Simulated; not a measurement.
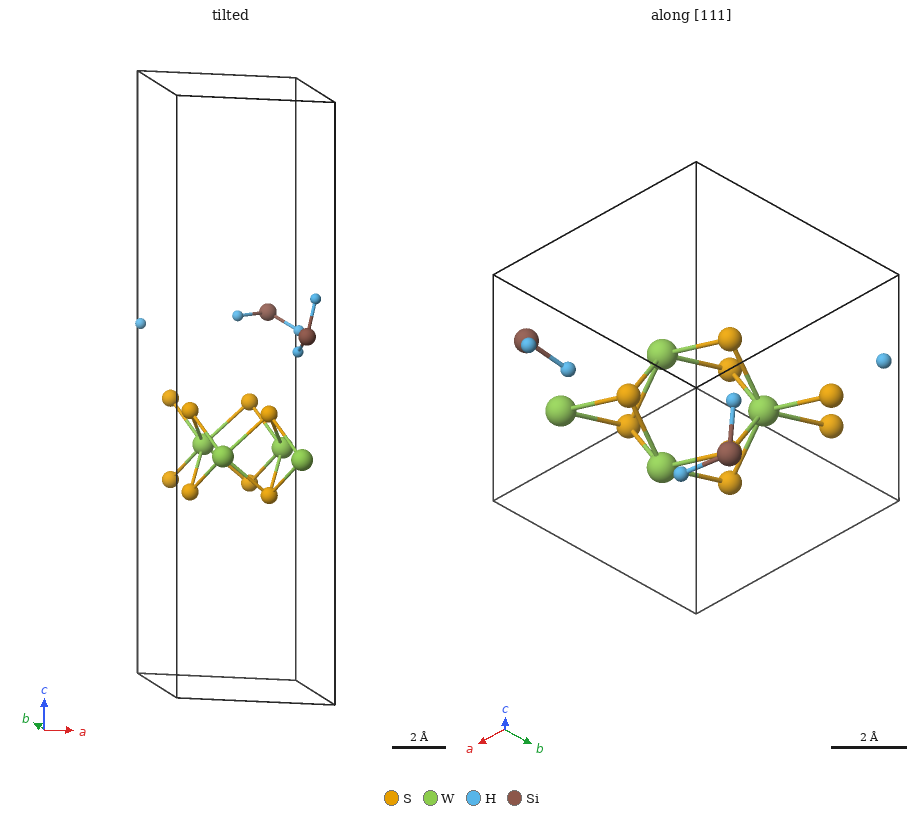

The image is a ball-and-stick drawing of a crystal, viewed slightly off an axis and along [111]. The box is the simulation cell; atoms on or close to its faces, edges and corners are drawn wherever they repeat.

What is this?

The structure is one of SiH$_{4}$W$_{4}$S$_{8}$. One cell contains 1 Si, 4 H, 4 W, 8 S, 17 atoms in all. S is coordinated by three W in a trigonal pyramidal arrangement at about 2.4 Å. W is linked to six S in a trigonal prismatic arrangement at about 2.4 Å. Around each H lies one Si at about 1.5 Å. Si is linked to four H in a tetrahedral arrangement at about 1.5 Å. Not all metal-metal contacts are counted.

The structure comes from a structure as deposited in the Crystallography Open Database, from which, or from its relaxed cell, a slab was cut and an adsorbate added. Earlier steps of the study may have refined or changed the cell and positions. It was run through an electronic-structure code as a DFT input.

Run time: the PBE+D3(BJ) single point behind this (17 atoms in its input) took 12 s of wall time on 4 threads of Arm Neoverse V2, with a peak memory of 1.5 GiB. The host was shared with other jobs. The program was a development build.
